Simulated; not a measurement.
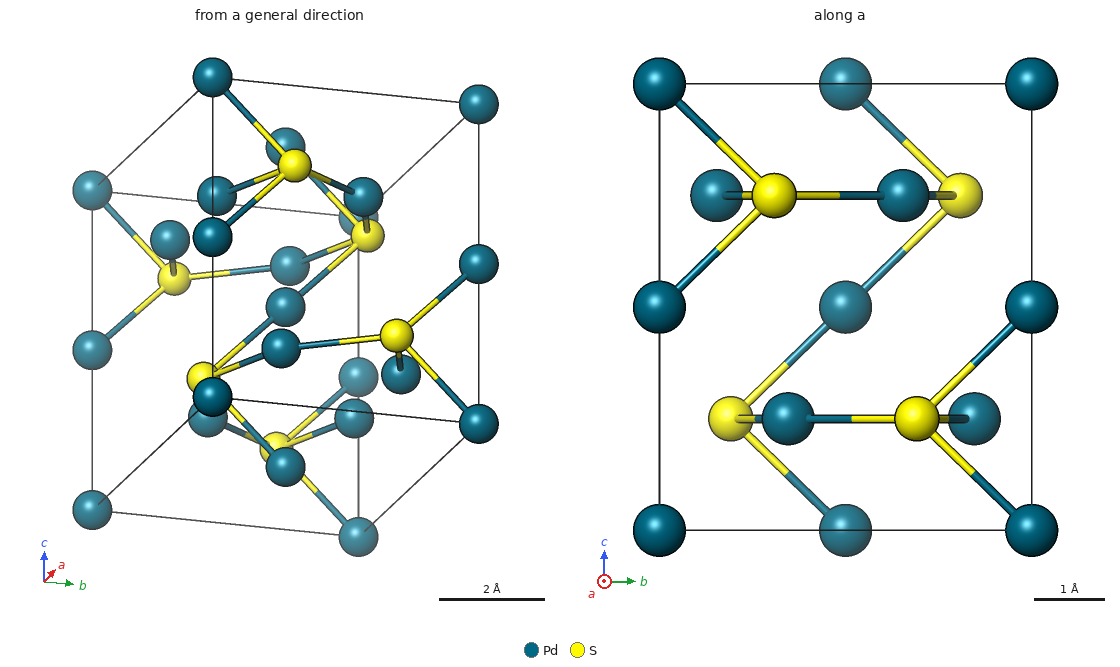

Drawn in the ball-and-stick manner and seen from a general direction and along the a axis. The conventional unit cell is drawn as a box.

The cell is given by a = 7.369 Å, b = 5.350 Å, c = 6.416 Å, α = 90.00°, β = 90.00°, γ = 90.00°.

The composition is Pd₃S.

**Lattice type?**

Base-centred orthorhombic.

**Space group?**

Cmcm (No. 63), with Pd on 8g, Pd on 4a and S on 4c.

**What lies around Pd?**

Each Pd has two S at about 2.3 to 2.4 Å. Some metal-metal contacts may not be counted.

**What extended units do the bonds make?**

The bonds build a three-dimensional framework.

Starting structure: a structure listed in the Materials Project. Earlier steps of the study may have refined or changed the cell and positions. It was run through an electronic-structure code as a DFT input.

Timing: the PBE single point behind this (8 atoms in its input) took 8 s of wall time on 2 threads (processor not recorded). The program was a development build.
